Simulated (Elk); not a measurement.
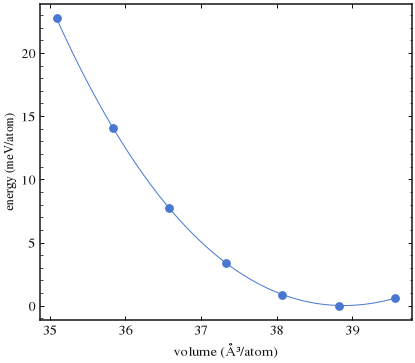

The figure shows the energy against volume for TlBr, space group Fm-3m (No. 225).

The given structure:
```
CELL_PARAMETERS angstrom
0.00000 3.34204 3.34204
3.34204 0.00000 3.34204
3.34204 3.34204 0.00000
ATOMIC_POSITIONS crystal
Tl 0.00000 0.00000 0.00000
Br 0.50000 0.50000 0.50000
```

Method: all-electron LAPW DFT, no spin polarisation; energies at scaled volumes of the given cell, shape and fractions fixed, counted from the fit's minimum, third-order Birch-Murnaghan fit (Elk 11.2.3 (patched build)). Level: PBE.

k mesh 7×7×7; occupations Fermi–Dirac; smearing width 0.05 eV; potentials APW+lo converged; program settings rgkmax 10.

This calculation gives: equilibrium volume 38.88 Å³/atom and bulk modulus 16.0 GPa.

Now Br is replaced by Cl on all its sites, which gives TlCl in the same structure. How do these quantities change?

The equilibrium volume falls from 38.88 to 34.85 Å³/atom (−10 %) and the bulk modulus rises from 16.0 to 18.1 GPa (+13 %).

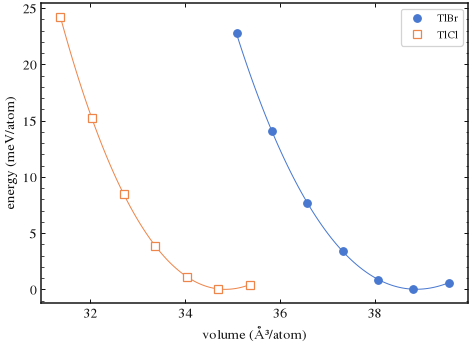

The two results together.

For both, limits of the calculation: spin-orbit coupling left out, heavy elements.

V0 and the bulk modulus come from third-order Birch–Murnaghan fits.

Timing: of two timed runs behind this (PBE single point; inputs of 2 atoms), the shorter took 2.4 min of wall time and the longer 3 min, on 4 threads of Arm Neoverse V2 or Intel Xeon 6975P-C (Granite Rapids). Launch command: `OMP_NUM_THREADS=4 elk`. The hosts were shared with other jobs, which can slow a run.
